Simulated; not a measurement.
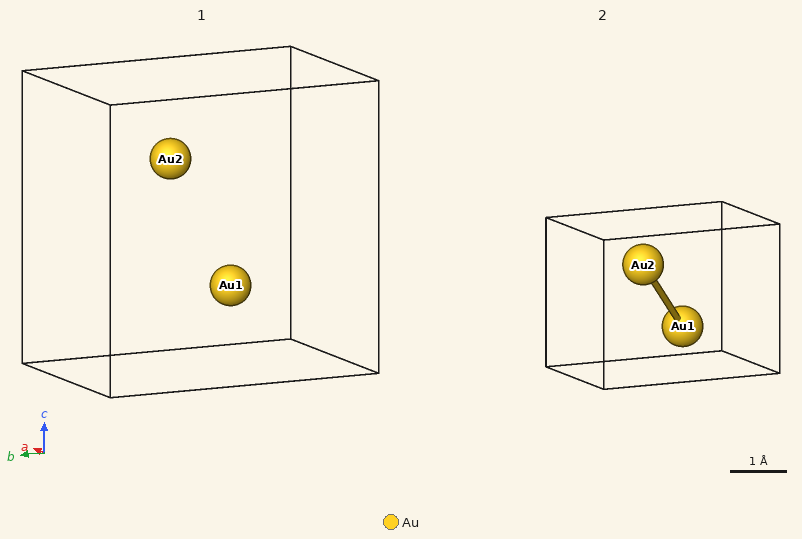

Two geometries of crystalline Au (set up in P6_3/mmc) (coarse preliminary run), drawn at one scale. One is the start of a relaxation, the other its converged end. A ball-and-stick model of the cell of the calculation, seen from a free direction.

Computed with DFT PBE, scalar-relativistic, plane waves, PAW. (plane-wave cutoff 420 eV; k-point mesh 3 × 3 × 4; occupations gaussian; smearing width 0.1 eV; no spin polarisation; cell and atoms relaxed; force threshold 0.0325 eV/Å; at most 70 steps)

### Which of the two is the end point?

Structure 2 is the relaxed one. Case: 6 of 6 Na taken out, relaxed. After 15 accepted moves (16 points after the start) the energy has fallen by 2671 meV per atom. All forces vanish by symmetry, so only the cell relaxes. Pressure: −1.10 GPa at the start and −0.05 GPa at the end. At 1 point the geometry stayed and the basis and grid were re-selected for the new cell (energy shift of 1.6 meV per atom at most each time). No atom moves by more than 0.005 Å relative to the cell. The volume changes by −78.1 %, with a = b 6.688 → 4.386 Å (−34.4 %), c 5.296 → 2.701 Å (−49.0 %). Near-neighbour distances that change, for instance: Au1–Au1 5.296 → 2.701 Å, Au1–Au2 4.682 → 2.870 Å. New bonds form, among them: Au1–Au2 (4.68 → 2.87 Å). The space group stays P6_3/mmc (No. 194). Cost: 15 s on 2 threads of Intel(R) Xeon(R) Platinum 8488C (Sapphire Rapids) (shared host), peak memory 0.44 GiB.
